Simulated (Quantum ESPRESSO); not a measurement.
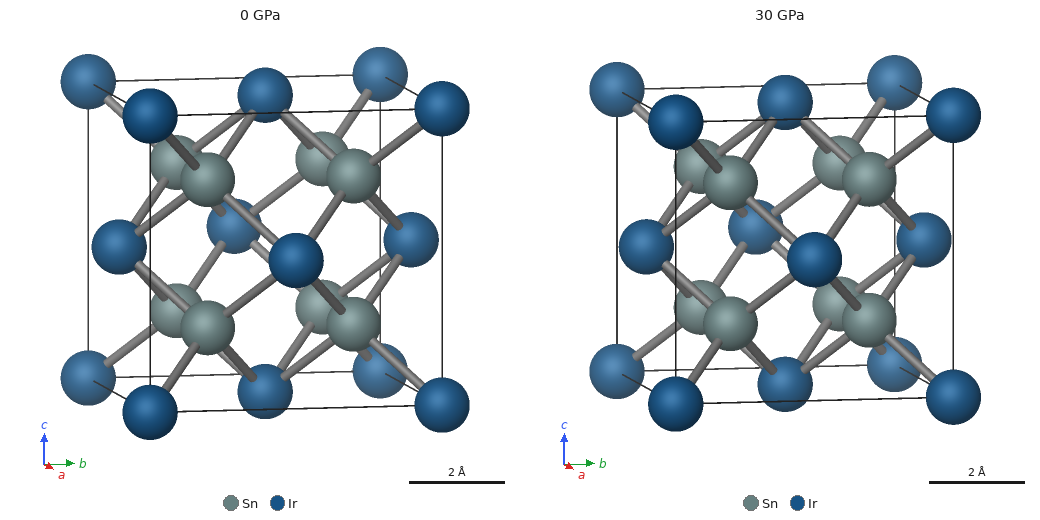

Sn2Ir, fluorite (CaF₂ type), space group Fm-3m (No. 225), relaxed (cell and atoms) under a series of hydrostatic pressures; the conventional cell is drawn at the lowest and the highest, to one scale (sticks follow a distance rule). The start was a structure as deposited in the Crystallography Open Database.

Alike in all runs: Quantum ESPRESSO 7.5; functional PBEsol; potentials GBRV 1.5 PBEsol; cutoff 1061 eV; k mesh 7 × 7 × 7 on the run's cell of 3 atoms; occupations fermi-dirac, width 0.05 eV; no spin polarisation; no spin-orbit coupling.

| pressure (GPa) | volume (Å³/atom) | a (Å) |
| --- | --- | --- |
| 0.0 | 21.170 | 6.333 |
| 2.0 | 20.862 | 6.303 |
| 5.0 | 20.456 | 6.261 |
| 9.9 | 19.877 | 6.202 |
| 19.8 | ? | ? |
| 29.7 | 18.207 | 6.023 |

Q: Fit a third-order Birch-Murnaghan equation to the rows given and use it to fill in the volume that is left out.

A: The fit gives V0 = 21.17 Å³/atom, B0 = 133 GPa and B0′ = 5.2, which puts the volume at 19.8 GPa at 18.94 Å³/atom. The run gave volume 18.947 Å³/atom; a 6.103 Å.

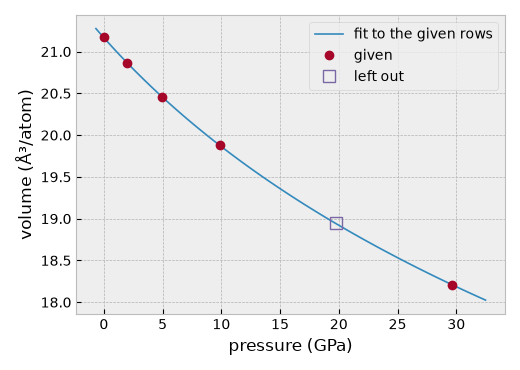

Volume against pressure, with the fit. The structure was kept in its own symmetry, so a change to another phase within this range wouldn't be seen.

Caveat: spin-orbit coupling is left out, which matters for Ir, if less for volumes and forces than for levels.

Run times: 6 timed runs behind this (PBEsol cell relaxation; inputs of 3 atoms) took 2.8 to 3.9 min of wall time each (median 3.6 min), on 2 MPI ranks of Arm Neoverse V1. Launch command: `OMP_NUM_THREADS=1 mpirun -n 2 pw.x -nk 2 -in pw.in > pw.out`. The hosts were shared with other jobs.
